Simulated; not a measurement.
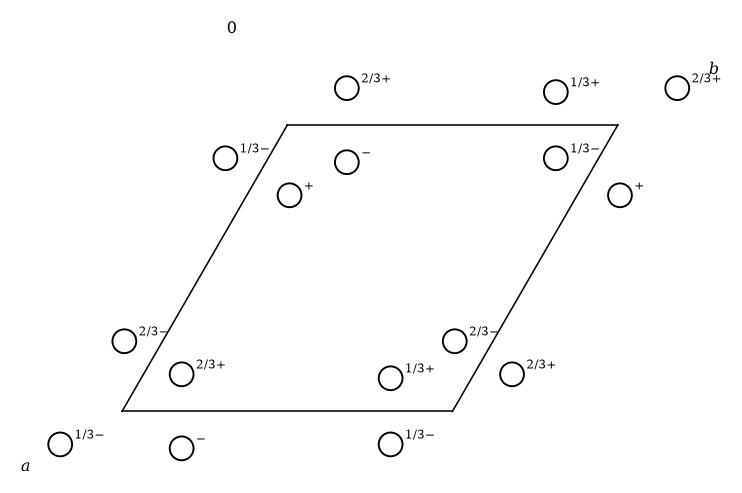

General positions of a space group, projected down c, computed from the operations of a computed or model structure of composition GeO2.

A circle is a general position, a comma marks the mirror image, + and − with a fraction give the height (along the projection axis: ½+ is ½ plus the coordinate, − is its negative), and a split circle stands for two positions above each other.

Question: Give the Hermann–Mauguin symbol and number.

Answer: No. 154, P3_221; primitive trigonal (hexagonal lattice), point group 32, 6 general positions a cell.

Question: Write the general positions (in any order).

Answer: x, y, z
−y, x−y, z+2/3
−x+y, −x, z+1/3
y, x, −z
x−y, −y, −z+1/3
−x, −x+y, −z+2/3

The PBE relaxation behind this (9 atoms in its input) took 27 s of wall time on 2 threads of Arm Neoverse V1, with a peak memory of 0.42 GiB. The host was shared with other jobs. The program was a development build.
